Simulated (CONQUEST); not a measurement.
## Al: 7 runs along one coordinate

System: Al (2 atoms in the cell).
Method: Kohn-Sham DFT of a periodic cell, PBEsol, PseudoDojo NC PBEsol, no spin polarisation (CONQUEST 1.3).

The 7 runs differ only in the geometry, by an even scaling of the cell at fixed fractional positions. The structure derives from an entry of the Crystallography Open Database.

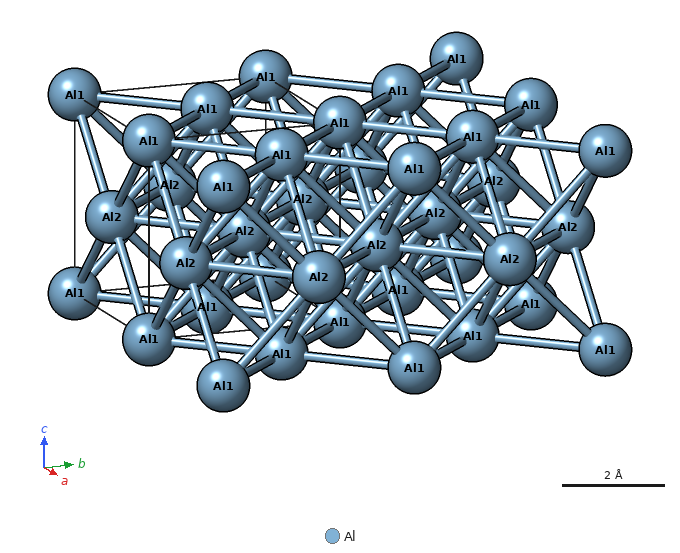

Figure 1. The structure of run 4 (ball-and-stick view of the cell 2 times as large as that of the calculation, set on its symmetry axes, repeated 2 × 2 × 1, seen slightly off an axis; atoms are numbered from 1 in the order of the input). An atom can appear more than once, as a periodic image.

### Input of run 4
```
IO.Title Al
IO.Coordinates coords.dat
IO.FractionalAtomicCoords T
IO.Iprint 2
IO.Iprint_init 1
General.NumberOfSpecies 1
General.PseudopotentialType hamann
AtomMove.TypeOfRun static
AtomMove.FullStress T
Grid.PointsAlongX 32
Grid.PointsAlongY 32
Grid.PointsAlongZ 40
DM.SolutionMethod diagon
Diag.MPMesh T
Diag.GammaCentred T
Diag.MPMeshX 9
Diag.MPMeshY 9
Diag.MPMeshZ 7
Diag.kT 0.00183747
minE.SCTolerance 1e-6
SC.MaxIters 100
IO.AtomChargeOutput T
%block ChemicalSpeciesLabel
1 26.980 Al
%endblock
```

Command:
```bash
OMP_NUM_THREADS=1 Conquest
```

Lattice vectors (Å) and fractional positions of run 4:
```
   2.863507    0.000000    0.000000
   0.000000    2.863507    0.000000
   0.000000    0.000000    4.049610
Al  0.000000  0.000000  0.000000
Al  0.500000  0.500000  0.500000
```

Run 5 has the same physical settings and fractional positions; its lattice vectors (Å) are:
```
   2.882471    0.000000    0.000000
   0.000000    2.882471    0.000000
   0.000000    0.000000    4.076429
```

### Results, with one run withheld

```csv
run,volume per atom (Å³),"free energy per atom, from the lowest run given (meV)",pressure (GPa)
1,15.607,9.42,4.41
2,15.939,2.57,2.31
3,16.271,0.00,0.32
4,16.603,0.87,−1.20
5,16.935,?,?
6,17.267,11.27,−3.83
7,17.599,20.35,−4.83
```

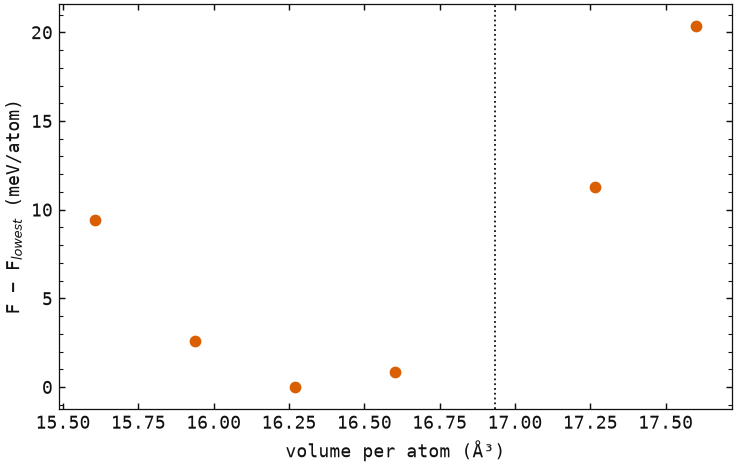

Figure 2. Free energy per atom of the runs given; the dotted line marks run 5.

Estimate the energy of run 5 from the others.

A cubic polynomial in V^(−2/3) (the Birch–Murnaghan form), fitted to the 6 runs given, misses them by at most 0.09 meV per atom. With x = V^(−2/3) − 0.15415 Å⁻², it reads F = 0.30583 − 820.94 x + 3.7982e+05 x² + 2.0343e+06 x³ (meV per atom). At run 5 it gives 4.73 meV per atom, and the run itself gives 4.68. The slope of the fit gives a pressure −dF/dV of −2.57 GPa there, and the run prints −2.48 GPa. The two needn't agree exactly: the fit is approximate, and the printed stress carries an error of its own. The fit has its minimum at 16.352 Å³ per atom, where V d²F/dV² gives 81.1 GPa: the bulk modulus at this level, since symmetry fixes the shape and the positions.

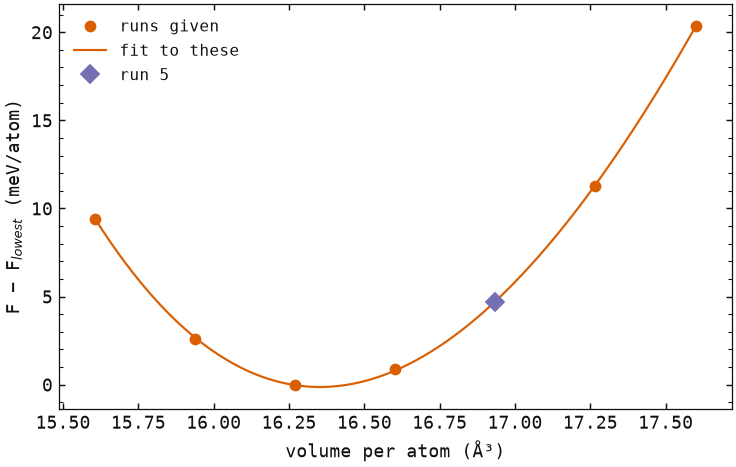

Figure 3. The fit and the withheld run.

### Some lines of the output (run 5)
```
[...]
      Using Fermi-Dirac smearing
          Free Energy (E-TS)               :        -4.630987272377372 Ha
          DFT Total Energy                 :        -4.629735887000773 Ha
          Free Energy (E-TS)               :        -4.630192635626570 Ha
          DFT Total Energy                 :        -4.629760335342333 Ha
          Free Energy (E-TS)               :        -4.629942018638372 Ha
          DFT Total Energy                 :        -4.629765240297210 Ha
          Free Energy (E-TS)               :        -4.629942458520783 Ha
          DFT Total Energy                 :        -4.629765801428862 Ha
          Free Energy (E-TS)               :        -4.629942103598935 Ha
          DFT Total Energy                 :        -4.629765442540523 Ha
      | Free Energy as E-TS      =        -4.629942103598935 Ha
      |* DFT total energy        =        -4.629765442540523 Ha
    force: Average pressure:     -2.47724405 GPa
```

Notes: With a small basis of atomic orbitals these values can differ much from converged plane-wave results.

Time and hardware: 7 timed runs behind this (PBEsol equation of state) took 62 to 87 s of wall time each (median 63 s), on one thread of Intel Xeon Platinum 8259CL (Skylake/Cascade Lake). The hosts were shared with other jobs.
